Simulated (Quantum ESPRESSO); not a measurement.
## Fields calculation of ZrSe2 (part 1 of 3)

The run: fields calculation of ZrSe2 (3 atoms in the cell). Method and program: Kohn-Sham DFT of a periodic cell, RPBE, DFT+U, PseudoDojo 0.4.1 SR LDA standard, no spin polarisation (Quantum ESPRESSO 7.5).

The structure derives from an entry of the Crystallography Open Database.

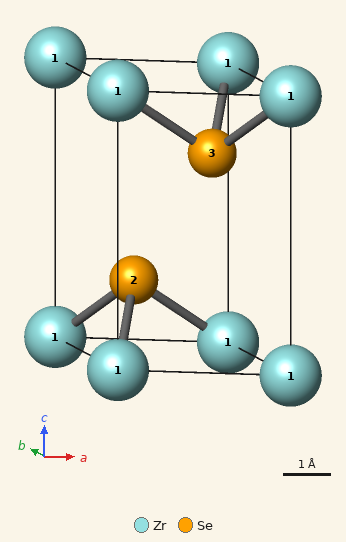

*The input geometry (ball-and-stick view of the cell of the calculation, seen slightly off an axis; atoms are numbered from 1 in the order of the input). An atom can appear more than once, as a periodic image.*

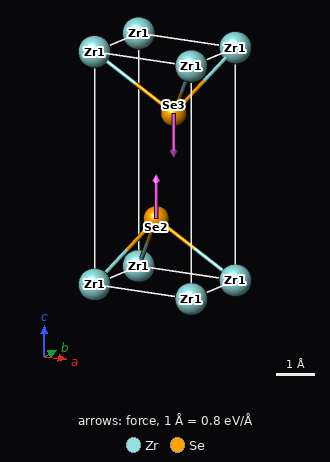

*Forces on the atoms as pink arrows (ball-and-stick view of the cell of the calculation, seen slightly off an axis; atoms are numbered from 1 in the order of the input).*

The largest act on Se2, Se3 (0.98 eV/Å). The geometry is not a stationary point of this energy.

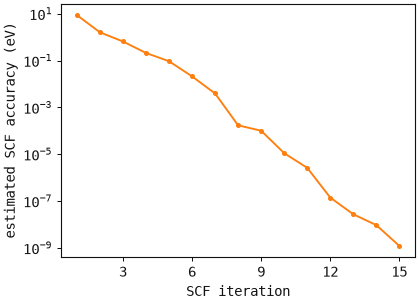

*Convergence of the self-consistent field: estimated SCF accuracy against the iteration.*

The field takes 15 iterations in all.

The input and output of the run follow.

### The input
```
&CONTROL
  calculation = 'scf'
  prefix = 'pwscf'
  outdir = './tmp'
  pseudo_dir = './pseudo'
  tprnfor = .true.
  tstress = .true.
  disk_io = 'low'
/
&SYSTEM
  space_group = 164
  A = 3.798
  C = 6.192
  nat = 2
  ntyp = 2
  ecutwfc = 86
  nbnd = 34
  input_dft = 'rpbe'
  occupations = 'smearing'
  smearing = 'mv'
  degauss = 0.01469973
  starting_ns_eigenvalue(1,1,1) = 0
  starting_ns_eigenvalue(2,1,1) = 0
  starting_ns_eigenvalue(3,1,1) = 0
  starting_ns_eigenvalue(4,1,1) = 0
  starting_ns_eigenvalue(5,1,1) = 1
  nosym = .true.
/
&ELECTRONS
  conv_thr = 6d-10
  electron_maxstep = 120
  mixing_beta = 0.3
  diagonalization = 'rmm-paro'
/
ATOMIC_SPECIES
Zr    91.2240 Zr.upf
Se    78.9710 Se.upf
ATOMIC_POSITIONS crystal_sg
Zr     0.0000000000    0.0000000000    0.0000000000
Se     0.6666666667    0.3333333333    0.7500000000
K_POINTS automatic
6 6 4 0 0 0
HUBBARD {ortho-atomic}
U Zr-4d 7.0
```

### File pp_density.in
```
&INPUTPP
  prefix = 'pwscf'
  outdir = './tmp'
  filplot = 'density.dat'
  plot_num = 0
/
&PLOT
  nfile = 1
  filepp(1) = 'density.dat'
  iflag = 3
  output_format = 6
  fileout = 'density.cube'
/
```

### File pp_potential.in
```
&INPUTPP
  prefix = 'pwscf'
  outdir = './tmp'
  filplot = 'potential.dat'
  plot_num = 11
/
&PLOT
  nfile = 1
  filepp(1) = 'potential.dat'
  iflag = 3
  output_format = 6
  fileout = 'potential.cube'
/
```

### File pp_elf.in
```
&INPUTPP
  prefix = 'pwscf'
  outdir = './tmp'
  filplot = 'elf.dat'
  plot_num = 8
/
&PLOT
  nfile = 1
  filepp(1) = 'elf.dat'
  iflag = 3
  output_format = 6
  fileout = 'elf.cube'
/
```

### File pp_potential_ks.in
```
&INPUTPP
  prefix = 'pwscf'
  outdir = './tmp'
  filplot = 'potential_ks.dat'
  plot_num = 1
/
&PLOT
  nfile = 1
  filepp(1) = 'potential_ks.dat'
  iflag = 3
  output_format = 6
  fileout = 'potential_ks.cube'
/
```

Launched with:
```bash
OMP_NUM_THREADS=1 pw.x -in pw.in > pw.out
OMP_NUM_THREADS=1 pp.x -in pp_density.in > pp_density.out
OMP_NUM_THREADS=1 pp.x -in pp_potential.in > pp_potential.out
OMP_NUM_THREADS=1 pp.x -in pp_elf.in > pp_elf.out
OMP_NUM_THREADS=1 pp.x -in pp_potential_ks.in > pp_potential_ks.out
```

### What the program printed
```
This program is part of the open-source Quantum ESPRESSO suite
     for quantum simulation of materials; please cite
         "P. Giannozzi et al., J. Phys.:Condens. Matter 21 395502 (2009);
         "P. Giannozzi et al., J. Phys.:Condens. Matter 29 465901 (2017);
         "P. Giannozzi et al., J. Chem. Phys. 152 154105 (2020);
          URL
     in publications or presentations arising from this work. More details at

     IMPORTANT: XC functional enforced from input :
     Exchange-correlation= RPBE
                           (   1   4  44   4   0   0   0)
     Any further DFT definition will be discarded
     Please, verify this is what you really want

     G-vector sticks info
     --------------------
     sticks:   dense  smooth     PW     G-vecs:    dense   smooth      PW
     Sum        1225    1225    367                56217    56217    9343

     Using Slab Decomposition

     bravais-lattice index     =            4
     lattice parameter (alat)  =       7.1772  a.u.
     unit-cell volume          =     521.9971 (a.u.)^3
     number of atoms/cell      =            3
     number of atomic types    =            2
     number of electrons       =        44.00
     number of Kohn-Sham states=           34
     kinetic-energy cutoff     =      86.0000  Ry
     charge density cutoff     =     344.0000  Ry
     scf convergence threshold =      6.0E-10
     mixing beta               =       0.3000
     number of iterations used =            8  plain     mixing
     Exchange-correlation= RPBE
                           (   1   4  44   4   0   0   0)
     Hubbard projectors: ortho-atomic
     Hubbard parameters of DFT+U (Dudarev formulation) in eV:
     U(Zr-4d) =  7.0000

     Internal variables: lda_plus_u =T, lda_plus_u_kind = 0

     Internal variables: orbital_resolved =F, hub_pot_fix =F, apply_U = F

     celldm(1)=   7.177180  celldm(2)=   0.000000  celldm(3)=   1.630332
     celldm(4)=   0.000000  celldm(5)=   0.000000  celldm(6)=   0.000000

     crystal axes: (cart. coord. in units of alat)
               a(1) = (   1.000000   0.000000   0.000000 )
               a(2) = (  -0.500000   0.866025   0.000000 )
               a(3) = (   0.000000   0.000000   1.630332 )

     reciprocal axes: (cart. coord. in units 2 pi/alat)
               b(1) = (  1.000000  0.577350 -0.000000 )
               b(2) = (  0.000000  1.154701  0.000000 )
               b(3) = (  0.000000 -0.000000  0.613372 )

     PseudoPot. # 1 for Zr read from file:
     Zr.upf
     Pseudo is Norm-conserving + core correction, Zval = 12.0
     Generated using ONCVPSP code by D. R. Hamann
     Using radial grid of 1584 points,  6 beta functions with:
                l(1) =   0
                l(2) =   0
                l(3) =   1
                l(4) =   1
                l(5) =   2
                l(6) =   2

     PseudoPot. # 2 for Se read from file:
     Se.upf
     Pseudo is Norm-conserving + core correction, Zval = 16.0
     Generated using ONCVPSP code by D. R. Hamann
     Using radial grid of 1198 points,  6 beta functions with:
                l(1) =   0
                l(2) =   0
                l(3) =   1
                l(4) =   1
                l(5) =   2
                l(6) =   2

     atomic species   valence    mass     pseudopotential
     Zr               12.00    91.22400     Zr( 1.00)
     Se               16.00    78.97100     Se( 1.00)

     No symmetry found

   Cartesian axes

     site n.     atom                  positions (alat units)
         1        Zr     tau(   1) = (   0.0000000   0.0000000   0.0000000  )
         2        Se     tau(   2) = (   0.0000000   0.5773503   0.4075829  )
         3        Se     tau(   3) = (   0.5000000   0.2886751   1.2227488  )

     number of k points=    76  Marzari-Vanderbilt smearing, width (Ry)=  0.0147
                       cart. coord. in units 2pi/alat
        k(    1) = (   0.0000000   0.0000000   0.0000000), wk =   0.0138889
        k(    2) = (   0.0000000   0.0000000   0.1533430), wk =   0.0277778
        k(    3) = (   0.0000000   0.0000000  -0.3066860), wk =   0.0138889
        k(    4) = (   0.0000000   0.1924501   0.0000000), wk =   0.0277778
        k(    5) = (   0.0000000   0.1924501   0.1533430), wk =   0.0277778
        k(    6) = (   0.0000000   0.1924501  -0.3066860), wk =   0.0277778
        k(    7) = (   0.0000000   0.1924501  -0.1533430), wk =   0.0277778
        k(    8) = (   0.0000000   0.3849002   0.0000000), wk =   0.0277778
        k(    9) = (   0.0000000   0.3849002   0.1533430), wk =   0.0277778
        k(   10) = (   0.0000000   0.3849002  -0.3066860), wk =   0.0277778
        k(   11) = (   0.0000000   0.3849002  -0.1533430), wk =   0.0277778
        k(   12) = (   0.0000000  -0.5773503   0.0000000), wk =   0.0138889
        k(   13) = (   0.0000000  -0.5773503   0.1533430), wk =   0.0277778
        k(   14) = (   0.0000000  -0.5773503  -0.3066860), wk =   0.0138889
        k(   15) = (   0.1666667   0.0962250   0.0000000), wk =   0.0277778
        k(   16) = (   0.1666667   0.0962250   0.1533430), wk =   0.0277778
        k(   17) = (   0.1666667   0.0962250  -0.3066860), wk =   0.0277778
        k(   18) = (   0.1666667   0.0962250  -0.1533430), wk =   0.0277778
        k(   19) = (   0.1666667   0.2886751   0.0000000), wk =   0.0277778
        k(   20) = (   0.1666667   0.2886751   0.1533430), wk =   0.0277778
        k(   21) = (   0.1666667   0.2886751  -0.3066860), wk =   0.0277778
        k(   22) = (   0.1666667   0.2886751  -0.1533430), wk =   0.0277778
        k(   23) = (   0.1666667   0.4811252   0.0000000), wk =   0.0277778
        k(   24) = (   0.1666667   0.4811252   0.1533430), wk =   0.0277778
        k(   25) = (   0.1666667   0.4811252  -0.3066860), wk =   0.0277778
        k(   26) = (   0.1666667   0.4811252  -0.1533430), wk =   0.0277778
        k(   27) = (   0.1666667  -0.4811252   0.0000000), wk =   0.0277778
        k(   28) = (   0.1666667  -0.4811252   0.1533430), wk =   0.0277778
        k(   29) = (   0.1666667  -0.4811252  -0.3066860), wk =   0.0277778
        k(   30) = (   0.1666667  -0.4811252  -0.1533430), wk =   0.0277778
        k(   31) = (   0.1666667  -0.2886751   0.0000000), wk =   0.0277778
        k(   32) = (   0.1666667  -0.2886751   0.1533430), wk =   0.0277778
        k(   33) = (   0.1666667  -0.2886751  -0.3066860), wk =   0.0277778
        k(   34) = (   0.1666667  -0.2886751  -0.1533430), wk =   0.0277778
        k(   35) = (   0.1666667  -0.0962250   0.0000000), wk =   0.0277778
        k(   36) = (   0.1666667  -0.0962250   0.1533430), wk =   0.0277778
        k(   37) = (   0.1666667  -0.0962250  -0.3066860), wk =   0.0277778
        k(   38) = (   0.1666667  -0.0962250  -0.1533430), wk =   0.0277778
        k(   39) = (   0.3333333   0.1924501   0.0000000), wk =   0.0277778
        k(   40) = (   0.3333333   0.1924501   0.1533430), wk =   0.0277778
        k(   41) = (   0.3333333   0.1924501  -0.3066860), wk =   0.0277778
        k(   42) = (   0.3333333   0.1924501  -0.1533430), wk =   0.0277778
        k(   43) = (   0.3333333   0.3849002   0.0000000), wk =   0.0277778
        k(   44) = (   0.3333333   0.3849002   0.1533430), wk =   0.0277778
        k(   45) = (   0.3333333   0.3849002  -0.3066860), wk =   0.0277778
        k(   46) = (   0.3333333   0.3849002  -0.1533430), wk =   0.0277778
        k(   47) = (   0.3333333   0.5773503   0.0000000), wk =   0.0277778
        k(   48) = (   0.3333333   0.5773503   0.1533430), wk =   0.0277778
        k(   49) = (   0.3333333   0.5773503  -0.3066860), wk =   0.0277778
        k(   50) = (   0.3333333   0.5773503  -0.1533430), wk =   0.0277778
        k(   51) = (   0.3333333  -0.3849002   0.0000000), wk =   0.0277778
        k(   52) = (   0.3333333  -0.3849002   0.1533430), wk =   0.0277778
        k(   53) = (   0.3333333  -0.3849002  -0.3066860), wk =   0.0277778
        k(   54) = (   0.3333333  -0.3849002  -0.1533430), wk =   0.0277778
        k(   55) = (   0.3333333  -0.1924501   0.0000000), wk =   0.0277778
        k(   56) = (   0.3333333  -0.1924501   0.1533430), wk =   0.0277778
        k(   57) = (   0.3333333  -0.1924501  -0.3066860), wk =   0.0277778
        k(   58) = (   0.3333333  -0.1924501  -0.1533430), wk =   0.0277778
        k(   59) = (   0.3333333   0.0000000   0.0000000), wk =   0.0277778
        k(   60) = (   0.3333333   0.0000000   0.1533430), wk =   0.0277778
        k(   61) = (   0.3333333   0.0000000  -0.3066860), wk =   0.0277778
        k(   62) = (   0.3333333   0.0000000  -0.1533430), wk =   0.0277778
        k(   63) = (  -0.5000000  -0.2886751   0.0000000), wk =   0.0138889
        k(   64) = (  -0.5000000  -0.2886751   0.1533430), wk =   0.0277778
        k(   65) = (  -0.5000000  -0.2886751  -0.3066860), wk =   0.0138889
        k(   66) = (  -0.5000000  -0.0962250   0.0000000), wk =   0.0277778
        k(   67) = (  -0.5000000  -0.0962250   0.1533430), wk =   0.0277778
        k(   68) = (  -0.5000000  -0.0962250  -0.3066860), wk =   0.0277778
        k(   69) = (  -0.5000000  -0.0962250  -0.1533430), wk =   0.0277778
        k(   70) = (  -0.5000000   0.0962250   0.0000000), wk =   0.0277778
        k(   71) = (  -0.5000000   0.0962250   0.1533430), wk =   0.0277778
        k(   72) = (  -0.5000000   0.0962250  -0.3066860), wk =   0.0277778
        k(   73) = (  -0.5000000   0.0962250  -0.1533430), wk =   0.0277778
        k(   74) = (  -0.5000000  -0.8660254   0.0000000), wk =   0.0138889
        k(   75) = (  -0.5000000  -0.8660254   0.1533430), wk =   0.0277778
        k(   76) = (  -0.5000000  -0.8660254  -0.3066860), wk =   0.0138889

     Dense  grid:    56217 G-vectors     FFT dimensions: (  45,  45,  72)

     Initial potential from superposition of free atoms

     starting charge      43.9979, renormalised to      44.0000

     STARTING HUBBARD OCCUPATIONS:

     =================== HUBBARD OCCUPATIONS ===================
     ------------------------ ATOM    1 ------------------------
     Tr[ns(  1)] =   2.00000
     eigenvalues:
       0.200  0.200  0.200  0.200  0.200
     eigenvectors (columns):
       1.000  0.000  0.000  0.000  0.000
       0.000  1.000  0.000  0.000  0.000
       0.000  0.000  1.000  0.000  0.000
       0.000  0.000  0.000  1.000  0.000
       0.000  0.000  0.000  0.000  1.000
     occupation matrix ns (before diag.):
       0.200  0.000  0.000  0.000  0.000
       0.000  0.200  0.000  0.000  0.000
       0.000  0.000  0.200  0.000  0.000
       0.000  0.000  0.000  0.200  0.000
       0.000  0.000  0.000  0.000  0.200

     Number of occupied Hubbard levels =    2.0000

     Atomic wfc used for Hubbard projectors are orthogonalized

     Starting wfcs are   28 randomized atomic wfcs +    6 random wfcs

     Self-consistent Calculation

     iteration #  1     ecut=    86.00 Ry     beta= 0.30
     ParO style diagonalization
     ethr =  1.00E-02,  avg # of iterations =  7.4

     =================== HUBBARD OCCUPATIONS ===================
     ------------------------ ATOM    1 ------------------------
     Tr[ns(  1)] =   1.70386
     eigenvalues:
       0.103  0.110  0.110  0.264  0.264
     eigenvectors (columns):
      -1.000  0.000  0.000  0.000  0.000
      -0.000 -0.098 -0.604 -0.726  0.312
       0.000  0.604 -0.098 -0.312 -0.726
      -0.000 -0.780  0.127 -0.242 -0.563
       0.000  0.127  0.780 -0.563  0.242
     occupation matrix ns (before diag.):
       0.103 -0.000 -0.000 -0.000  0.000
      -0.000  0.207 -0.000 -0.000  0.075
      -0.000 -0.000  0.207  0.075 -0.000
      -0.000 -0.000  0.075  0.168 -0.000
       0.000  0.075 -0.000 -0.000  0.168

     Number of occupied Hubbard levels =    1.7039

     WARNING!!! Modifying starting ns matrices according to input values

     =================== HUBBARD OCCUPATIONS ===================
     ------------------------ ATOM    1 ------------------------
     Tr[ns(  1)] =   2.00000
     eigenvalues:
      -0.000 -0.000  0.000  0.000  1.000
     eigenvectors (columns):
       0.000  1.000 -0.000  0.000  0.000
       0.291 -0.000 -0.897  0.115  0.312
      -0.205  0.000 -0.387 -0.529 -0.726
       0.695  0.000  0.086  0.440 -0.563
       0.625 -0.000  0.195 -0.716  0.242
     occupation matrix ns (before diag.):
       0.000  0.000 -0.000 -0.000  0.000
       0.000  0.097 -0.227 -0.175  0.075
      -0.000 -0.227  0.528  0.409 -0.176
      -0.000 -0.175  0.409  0.317 -0.136
       0.000  0.075 -0.176 -0.136  0.058

     Number of occupied Hubbard levels =    2.0000

     Threshold (ethr) on eigenvalues was too large:
     Diagonalizing with lowered threshold

     ParO style diagonalization
     ethr =  6.98E-04,  avg # of iterations =  2.1

     total energy              =    -587.53020886 Ry
     estimated scf accuracy    <       0.63972888 Ry

     iteration #  2     ecut=    86.00 Ry     beta= 0.30
     RMM-DIIS diagonalization
     ethr =  1.45E-03,  avg # of iterations =  2.5

     total energy              =    -587.69105252 Ry
     estimated scf accuracy    <       0.11628219 Ry

     iteration #  3     ecut=    86.00 Ry     beta= 0.30
     RMM-DIIS diagonalization
     ethr =  2.64E-04,  avg # of iterations =  2.5

     total energy              =    -587.72808004 Ry
     estimated scf accuracy    <       0.04789990 Ry

     iteration #  4     ecut=    86.00 Ry     beta= 0.30
     RMM-DIIS diagonalization
     ethr =  1.09E-04,  avg # of iterations =  2.5

     total energy              =    -587.74629077 Ry
     estimated scf accuracy    <       0.01576359 Ry

     iteration #  5     ecut=    86.00 Ry     beta= 0.30
     RMM-DIIS diagonalization
     ethr =  3.58E-05,  avg # of iterations =  2.5

     total energy              =    -587.75278369 Ry
     estimated scf accuracy    <       0.00683993 Ry

     iteration #  6     ecut=    86.00 Ry     beta= 0.30
     ParO style diagonalization
     ethr =  1.55E-05,  avg # of iterations =  5.5

     total energy              =    -587.75557575 Ry
     estimated scf accuracy    <       0.00155735 Ry

     iteration #  7     ecut=    86.00 Ry     beta= 0.30
     RMM-DIIS diagonalization
     ethr =  3.54E-06,  avg # of iterations =  2.5

     total energy              =    -587.75585927 Ry
     estimated scf accuracy    <       0.00028355 Ry

     iteration #  8     ecut=    86.00 Ry     beta= 0.30
     RMM-DIIS diagonalization
     ethr =  6.44E-07,  avg # of iterations =  2.7

     total energy              =    -587.75607972 Ry
     estimated scf accuracy    <       0.00001281 Ry

     iteration #  9     ecut=    86.00 Ry     beta= 0.30
     RMM-DIIS diagonalization
     ethr =  2.91E-08,  avg # of iterations =  3.1

     total energy              =    -587.75608068 Ry
     estimated scf accuracy    <       0.00000770 Ry

     iteration # 10     ecut=    86.00 Ry     beta= 0.30
     RMM-DIIS diagonalization
     ethr =  1.75E-08,  avg # of iterations =  2.7

     total energy              =    -587.75608464 Ry
     estimated scf accuracy    <       0.00000079 Ry

     iteration # 11     ecut=    86.00 Ry     beta= 0.30
     ParO style diagonalization
     ethr =  1.79E-09,  avg # of iterations =  9.2

     total energy              =    -587.75608488 Ry
     estimated scf accuracy    <       0.00000019 Ry
```

Cost: the Quantum ESPRESSO run behind this (3 atoms in its input) needed 7.8 min of wall time on one thread of Intel Xeon at 2.6 GHz (Ice Lake). The host was shared with other jobs, which can slow a run.
